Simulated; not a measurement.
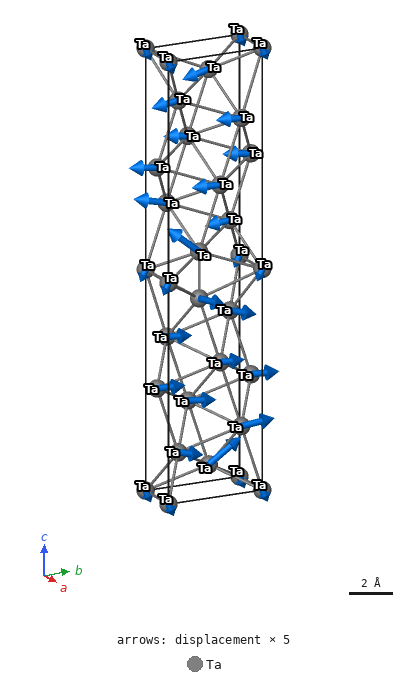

This is a relaxation of an interface cell of composition Ta. The starting structure is drawn; blue arrows show the displacements (the part carried along by the change of the cell is left out), magnified 5 times.

Style: ball-and-stick. Shown: the cell of the calculation, slightly off an axis.

Case: symmetric tilt boundary Sigma 5 (3 1 0), mirror on a plane, shift [0, 0].

The calculation used DFT PBE, scalar-relativistic, plane waves, PAW.

The input:
```yaml
crystal:
  lattice:
    - [3.3187896401, 0.0, 0.0]
    - [-1.6593948201, 5.2474671689, 0.0]
    - [0.0, 0.0, 21.2898686755]
  atoms:
    - { symbol: Ta, position: [0.0, 0.0, 0.0] }
    - { symbol: Ta, position: [0.3, 0.6, 0.0492954395] }
    - { symbol: Ta, position: [0.2, 0.4, 0.1971817581] }
    - { symbol: Ta, position: [0.1, 0.2, 0.3450680767] }
    - { symbol: Ta, position: [0.4, 0.8, 0.3943635162] }
    - { symbol: Ta, position: [0.6, 0.2, 0.098590879] }
    - { symbol: Ta, position: [0.9, 0.8, 0.1478863186] }
    - { symbol: Ta, position: [0.5, 0.0, 0.2464771976] }
    - { symbol: Ta, position: [0.8, 0.6, 0.2957726371] }
    - { symbol: Ta, position: [0.7, 0.4, 0.4436589557] }
    - { symbol: Ta, position: [0.3, 0.6, 0.9436589557] }
    - { symbol: Ta, position: [0.2, 0.4, 0.7957726371] }
    - { symbol: Ta, position: [0.1, 0.2, 0.6478863186] }
    - { symbol: Ta, position: [0.4, 0.8, 0.598590879] }
    - { symbol: Ta, position: [0.6, 0.2, 0.8943635162] }
    - { symbol: Ta, position: [0.9, 0.8, 0.8450680767] }
    - { symbol: Ta, position: [0.5, 0.0, 0.7464771976] }
    - { symbol: Ta, position: [0.8, 0.6, 0.6971817581] }
    - { symbol: Ta, position: [0.7, 0.4, 0.5492954395] }
    - { symbol: Ta, position: [0.0, 0.0, 0.5] }
basis:
  ecutwfc: 420
kpoints:
  mp_grid: { grid: [10, 10, 2] }
hamiltonian:
  xc: pbe
scf:
  occupations: { method: gaussian, width: 0.1 }
output:
  forces: true
  stress: true
  eigenvalues: true
  populations: true
relax:
  adjacent_minimum: "off"
  f_tol: 0.02
  max_steps: 60
  cell: { fix: [a, b, alpha, beta, gamma], stress_tol: 0.1 }
```

Run as
```bash
dft run input.yaml --threads 4 --pin off --max-ram 11264MiB --backend cpu --events-out ev --progress --plain --runs-dir out
```

Describe the change and its energy.

The energy falls by 1.612 eV per cell of the calculation in 10 accepted moves (14 points after the start). The largest force component goes from 5.1 to 0.0079 eV/Å. The pressure goes from 1.69 to −0.89 GPa. The line search rejected the trial steps at points 7, 10, 12 of the run, counted from 0. At 1 point the geometry stayed and the basis and grid were re-selected for the new cell (energy shift of 1.5 meV per cell of the calculation at most each time). The largest moves relative to the cell, 0.40 Å, are those of Ta2 and Ta19. Ta2 goes roughly along [1 3 1]. Cell: a unchanged at 3.319 Å, b unchanged at 5.504 Å, c 21.290 → 21.526 Å (+1.1 %). Volume +1.1 %. Near-neighbour distances that change, for instance: Ta10–Ta19 2.249 → 2.670 Å, Ta19–Ta20 3.319 → 3.703 Å, Ta10–Ta20 3.369 → 3.068 Å, Ta10–Ta20 (another image) 2.932 → 3.160 Å.

Time and hardware: the PBE cell relaxation behind this (20 atoms in its input) took 42 min of wall time on 4 threads of Arm Neoverse V1, with a peak memory of 3.1 GiB. The host was shared, so the time is rough. The program was a development build.
